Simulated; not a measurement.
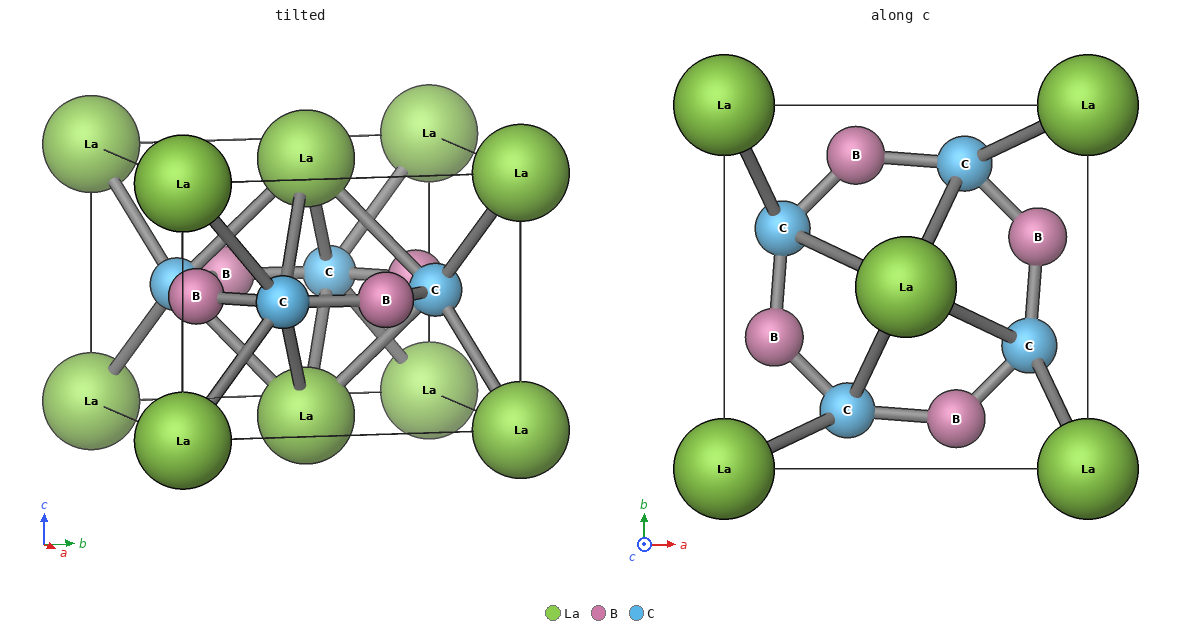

The crystal in a ball-and-stick representation, seen slightly off an axis and along the c axis. The conventional unit cell is outlined; an atom on or near a face, edge or corner is repeated at each equivalent position.

LaB₂C₂, space group P4/mbm (No. 127), a = 5.399 Å, b = 5.399 Å, c = 3.992 Å, α = 90.00°, β = 90.00°, γ = 90.00°. Origin of the cell: a structure as deposited in the Crystallography Open Database. Earlier steps of the study may have refined or changed the cell and positions. It was the input of a calculation with the program.

This one geometry was computed with an electronic-structure code (DFT, plane waves, PAW) at four levels of theory: PBE with spin-orbit coupling, LDA, PBEsol and r2SCAN.

> Which level gives the highest pressure at this volume, and what does that say about its equilibrium volume?

Highest: PBE with spin-orbit coupling (0.0 GPa), which points to the largest equilibrium volume. Lowest, with the smallest volume: LDA (-7.4 GPa). Levels within 0.5 GPa of each other can't be told apart.

> How does the band gap change with the level of theory?

All levels give a metal.

> Collect the results in a table.

| level | cutoff (eV) | k-mesh of the run's cell | gap (eV) | pressure (GPa) |
| --- | --- | --- | --- | --- |
| PBE with spin-orbit coupling | 420 | 6×6×6 | metal | 0.0 |
| LDA | 420 | 6×6×6 | metal | -7.4 |
| PBEsol | 420 | 6×6×6 | metal | -3.7 |
| r2SCAN | 500 | 6×6×6 | metal | -0.5 |

Gaps are taken on the k-mesh, the band path or extra points of each run.

Wall time of the runs with 10 atoms in the input: LDA single point, 7.6 s; PBEsol single point, 7.7 s; r2SCAN single point, 17 s; PBE single point with spin-orbit coupling, 63 s. They ran on 4 threads of Arm Neoverse N1. Launch command: `dft run input.yaml --threads 4 --pin off --max-ram 8192MiB --backend cpu --events-out ev --progress --plain --runs-dir out`. Each time covers all that its run computed. The hosts were shared, so the times are rough. The program was a development build.
